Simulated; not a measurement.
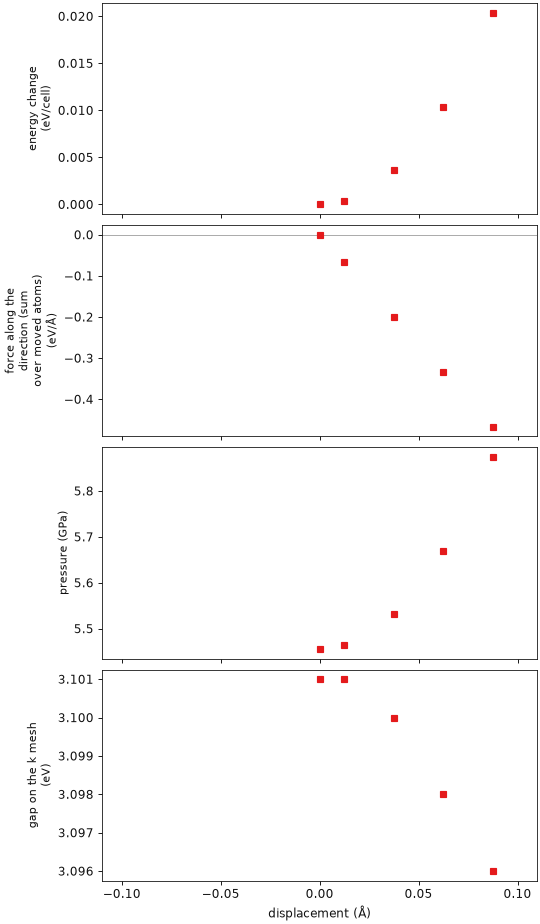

The plot gives the computed energy change, force along the direction (sum over moved atoms), pressure and gap on the k mesh against displacement for CdF₂, space group Fm-3m (No. 225).

Structure:
```xyz
3
Lattice="0.0000 2.6940 2.6940 2.6940 0.0000 2.6940 2.6940 2.6940 0.0000" Properties=species:S:1:pos:R:3 pbc="T T T"
Cd    0.0000    0.0000    0.0000
F     1.3470    1.3470    1.3470
F     4.0410    4.0410    4.0410
```

Method: all atoms of one element of a crystal moved along a line, all else fixed, by plane-wave density functional theory with PAW datasets, free energies less that of the undisturbed cell, pressure positive in compression; scalar-relativistic. Level: PBE, no spin polarisation.

wave cutoff 420 eV; k mesh 8×8×8; occupations Gaussian; smearing width 0.05 eV; k shift (0, 0, 0) (mesh steps); start as given; moved element Cd; direction (0, 1, 0) (Cartesian unit vector).

The points at displacement −0.075, −0.025, 0.05 and 0.1 follow from computed ones by symmetry.

The points at displacement −0.1000 Å, −0.0750 Å, −0.0500 Å, −0.0250 Å, 0.0250 Å, 0.0500 Å, 0.0750 Å and 0.1000 Å are left out of the plot. What values does the calculation give there?

```tsv
displacement (Å)	energy change (eV/cell)	force along the direction (sum over moved atoms) (eV/Å)	pressure (GPa)	gap on the k mesh (eV)
-0.1000	0.0267	0.53	6.001	3.095
-0.0750	0.0150	0.40	5.763	3.097
-0.0500	0.0067	0.27	5.593	3.099
-0.0250	0.0017	0.13	5.490	3.100
0.0250	0.0017	-0.13	5.490	3.100
0.0500	0.0067	-0.27	5.593	3.099
0.0750	0.0150	-0.40	5.763	3.097
0.1000	0.0267	-0.53	6.001	3.095
```

Limits of the calculation: reference crystal is not relaxed.

Time and hardware: 9 of the runs behind this (PBE single point; inputs of 3 atoms) took 1.8 to 6 s of wall time each (median 4 s), on one thread of Arm Neoverse V1. Launch command: `dft run input.yaml --threads 1 --pin off --max-ram 2560MiB --backend cpu --events-out ev --progress --plain --runs-dir out`. The hosts were shared, and the program was a development build.
